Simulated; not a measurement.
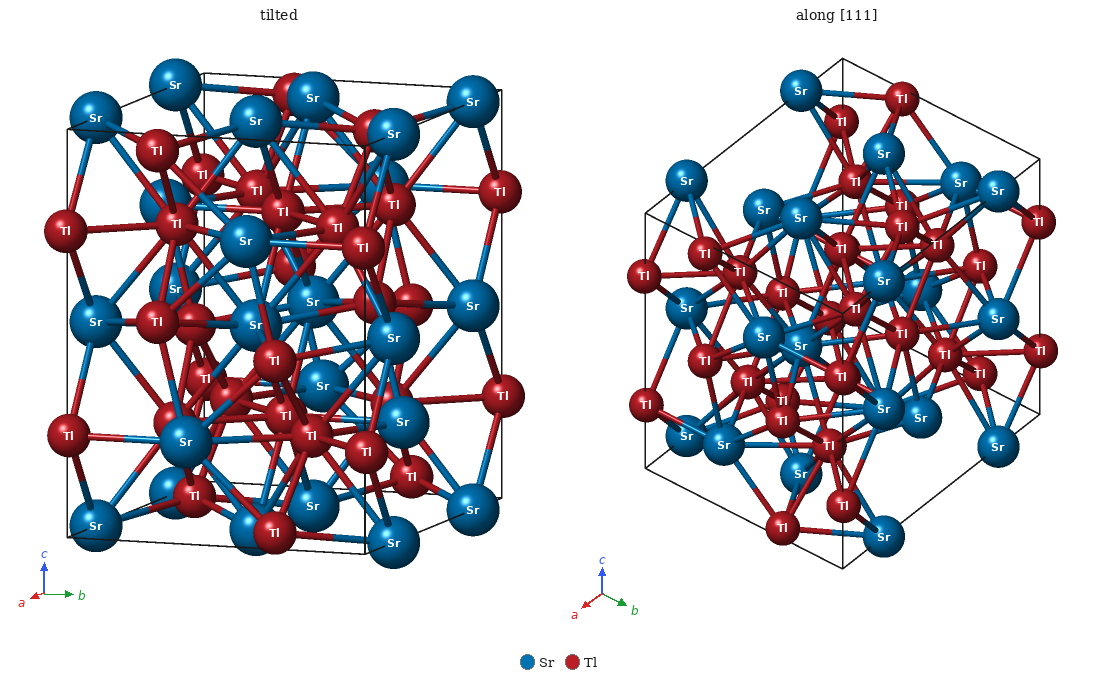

The image is a ball-and-stick drawing of a crystal, viewed slightly off an axis and along [111]. Atoms at the boundary of the conventional unit cell (the box) are drawn once for each face, edge or corner they touch. Cell: a = 10.809 Å, b = 8.716 Å, c = 11.343 Å, α = 90.00°, β = 90.00°, γ = 90.00°.

Characterise what is shown.

- Formula: Sr3Tl5.
- It belongs to space group Cmcm (No. 63) and has a base-centred orthorhombic lattice.
- With Z = 4, the cell contains 12 Sr, 20 Tl.
- The numbers of neighbours within bonding distance are Sr 9 to 10 (mean 9.7) and Tl 7 to 9 (mean 8.2).

The structure was taken from a structure listed in the Materials Project. What is shown is the relaxed result from the program, DFT PBE, scalar-relativistic, plane waves, PAW.

Run time: the PBE cell relaxation behind this (16 atoms in its input) took 2.2 min on 4 threads of Intel Xeon 6975P-C (Granite Rapids), with a peak memory of 2.5 GiB. The host was shared, and the program was a development build.
